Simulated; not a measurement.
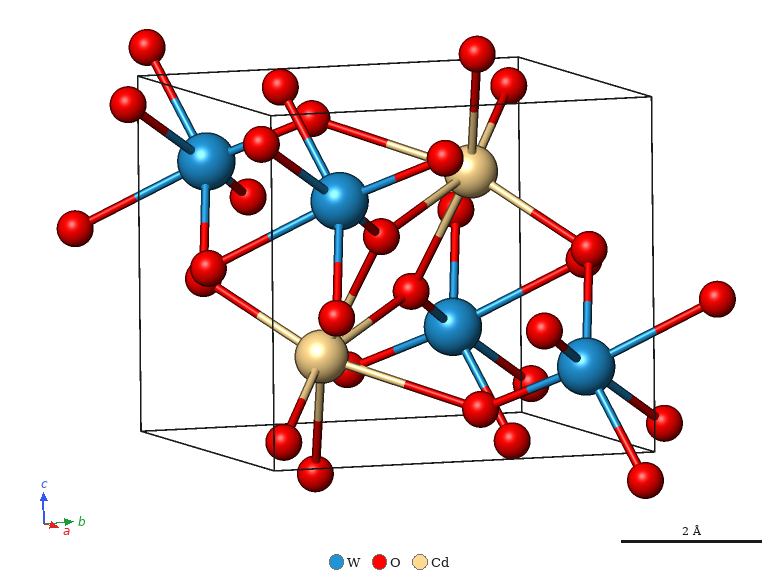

Structure drawing (ball-and-stick), viewed slightly off an axis. Thin lines show the conventional unit cell, with boundary atoms drawn in all their periodic places. Some atoms of the next cells are drawn as well. Cell: a = 5.05 Å, b = 5.91 Å, c = 5.12 Å, α = 90.00°, β = 91.46°, γ = 90.00°.

The model is a structure as deposited in the Crystallography Open Database, scaled to 102.1 % of the listed volume; its atoms and cell weren't optimised. It was run through an electronic-structure code as a DFT input.

> Give a description of the structure.

This is CdWO4. Space group P2/c (No. 13), lattice primitive monoclinic. Atoms per cell: 12 (2 Cd, 2 W, 8 O). W is coordinated by six O at about 1.8 to 2.2 Å. Cd is linked to six O in a distorted octahedral arrangement at about 2.2 to 2.4 Å. O takes two kinds of site: 4g with two W and one Cd in a distorted trigonal planar arrangement (about 1.9 to 2.2 Å to W, 2.2 Å to Cd); 4g with two Cd and one W (about 2.3 to 2.4 Å to Cd, 1.8 Å to W). Some metal-metal contacts may not be counted. The bonds build a three-dimensional framework.

Run with an electronic-structure code, DFT, PAW plane waves, r2SCAN and these settings: a 500 eV plane-wave basis, k-points about 0.25 Å⁻¹ apart, Fermi-Dirac smearing of 0.015 eV, no spin polarisation.

> What does the calculation say: metal or gapped?

An insulator at this level, with a gap of 3.33 eV on the k-mesh.

> List the Bader charges.

Cd +1.44 e; W +3.08 e; O -1.19 to -1.07 e.

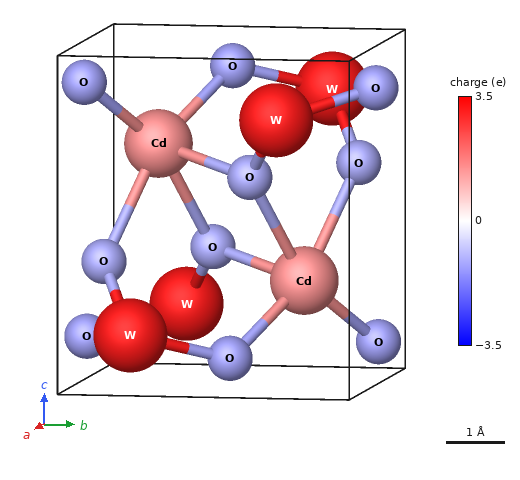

The atoms coloured by those charges. The run's cell of 12 atoms is drawn, so axes and origin can differ from the first picture.

> Is the structure in equilibrium?

No. The largest force is 0.97 eV/Å, on O. The pressure is -5.6 GPa, so the cell would contract.

Timing: the run behind this (12 atoms in its input) took 2.9 min of wall time on one thread (processor not recorded). The program was a development build.
